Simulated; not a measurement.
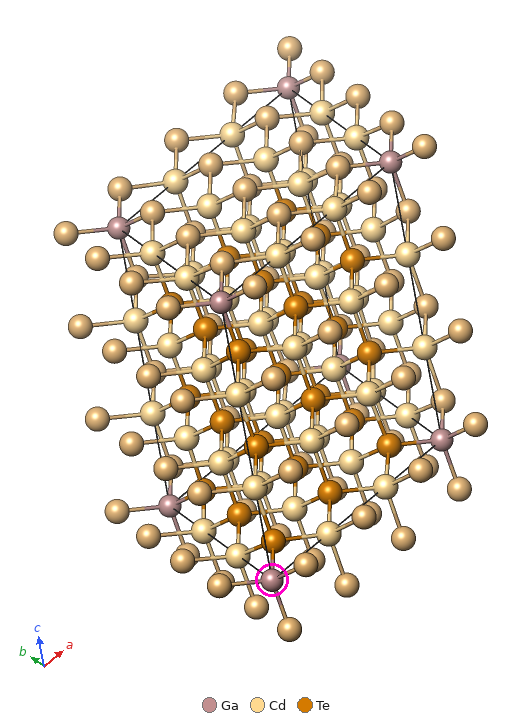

The image is a ball-and-stick drawing of a crystal, viewed slightly off an axis. The lines enclose the simulation cell; boundary atoms appear with their images. Bonds that leave the box are completed with the atoms at their other ends, in fainter colours.

Bonding distances used: Cd–Te up to 3.42 Å, Ga–Te up to 3.27 Å (cut-off distances).

The composition is Cd26GaTe27.

How many neighbours does Cd have, and of what kind?

Each Cd has four Te in a tetrahedral arrangement.

One atom is circled. What is it, and what surrounds it?

It is the only gallium atom in the cell, bonded to four Te in a tetrahedral arrangement.

In how many dimensions do the bonds extend?

The bonds build a three-dimensional framework.

What coordination do the elements have?

The bond counts per atom are Te 4.

The model was built from a structure as deposited in the Crystallography Open Database, repeated into a supercell with a point defect put in. The atoms were relaxed in a fixed cell with DFT, PBE, plane-wave PAW, scalar-relativistic, frozen cores.

At this level of theory the cell isn't at rest (compressed, at 8 GPa), so its distances can differ from those at equilibrium, the more so the softer the solid.

The run behind this (54 atoms in its input) took 4.2 min on 4 threads of AMD EPYC 9R14 (Zen 4), with a peak memory of 5.9 GiB. The command was `dft run input.yaml --threads 4 --pin off --max-ram 8192MiB --backend cpu --events-out ev --progress --plain --runs-dir out`. The host was shared, and the program was a development build.
